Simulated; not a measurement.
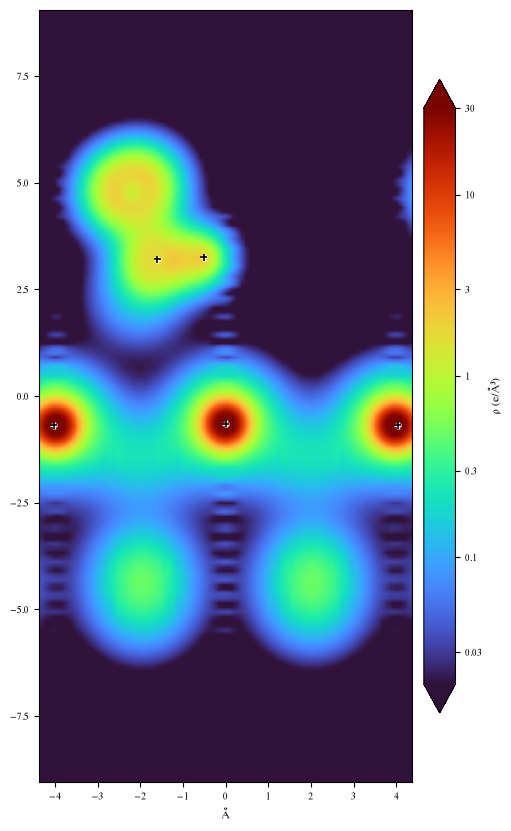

The valence electron density on a plane through atoms (crosses mark nuclei in the plane).

Computed with DFT PBE+D3(BJ), scalar-relativistic, plane waves, PAW.

Candidates:
A. Ge16HCCl3 (slab), a = 8.06 Å, b = 8.06 Å, c = 24.86 Å, α = 90.00°, β = 90.00°, γ = 120.00°. 
B. Ge (slab), a = 8.06 Å, b = 8.06 Å, c = 20.11 Å, α = 90.00°, β = 90.00°, γ = 120.00°. 

Which system is this?

Answer. Candidate A: Ge16HCCl3 on the (11̄0) plane of the calculation cell, a cut from vacuum to vacuum, which holds Ge, C and H. C–H (1.09 Å): the density is about 2.1 e/Å³ at the midpoint.

Of two timed runs behind this (PBE+D3(BJ) relaxation), the shorter took 39 s of wall time and the longer 14 min, on 4 threads of Intel Xeon Platinum 8259CL (Skylake/Cascade Lake) or Intel Xeon Platinum 8375C (Ice Lake). Shared hosts; development build.
